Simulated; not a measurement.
System: InTe.

```cif
data_structure
_symmetry_space_group_name_H-M 'P 1'
_symmetry_Int_Tables_number 1
_cell_length_a 6.2411
_cell_length_b 6.2411
_cell_length_c 6.2411
_cell_angle_alpha 90.000
_cell_angle_beta 90.000
_cell_angle_gamma 90.000
_cell_volume 243.09
loop_
_atom_site_label
_atom_site_type_symbol
_atom_site_fract_x
_atom_site_fract_y
_atom_site_fract_z
_atom_site_occupancy
Te1 Te 0.50000 0.00000 0.00000 1
Te2 Te 0.00000 0.50000 0.00000 1
Te3 Te 0.00000 0.00000 0.50000 1
Te4 Te 0.50000 0.50000 0.50000 1
In1 In 0.00000 0.00000 0.00000 1
In2 In 0.50000 0.50000 0.00000 1
In3 In 0.50000 0.00000 0.50000 1
In4 In 0.00000 0.50000 0.50000 1
```

Space group Fm-3m; computed pressure about −3 GPa in this cell.

All numbers below come from Kohn-Sham DFT of a periodic cell, LDA, built-in PAW.

What can the converged valence pseudo-density and electron localisation function tell about the bonding?

In–Te (3.12 Å): ρ is about 0.22 e/Å³ halfway; the ELF peaks at about 0.65 in the valence shell of Te, 1.3 Å from its nucleus, and drops to about 0.25 between the two atoms.

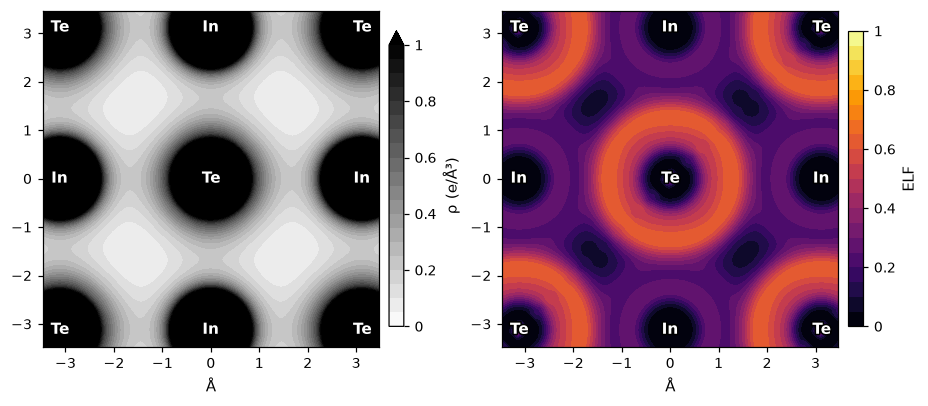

Computed valence pseudo-density and electron localisation function on the (100) plane of the conventional cell, in this order. 

Timing: a run of the LDA single point behind this (2 atoms in its input) needed 2.1 s of wall time on one thread of Intel Xeon at 2.3 GHz, with a peak memory of 0.36 GiB. Launch command: `dft run input.yaml --threads 1 --pin off --max-ram 3584MiB --backend cpu --events-out ev --progress --plain --runs-dir out`. The host was shared, so the time is rough. The program was a development build.
